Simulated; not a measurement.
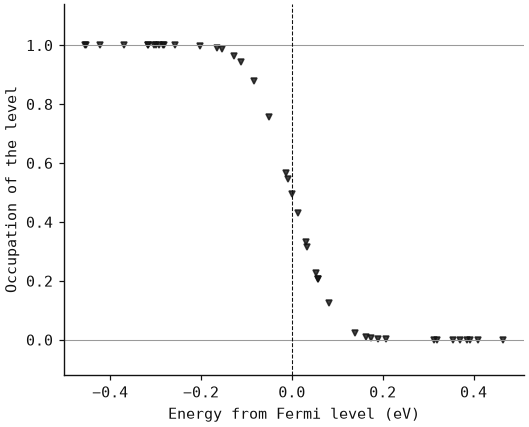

Occupations of the one-electron levels of the k mesh against their energy, from a run on Zn, space group P6_3/mmc, 2 atoms in the cell, with the program.

Q: Name the smearing function and its width.

A: Gaussian smearing with a width of 0.1 eV. The occupations stay between 0 and 1 and die off fast, as an error function; the slope at the Fermi level is 1/(√π × width).

The run behind this (2 atoms in its input) needed 26 s on one thread of Arm Neoverse V1. The host was shared, and the program was a development build.
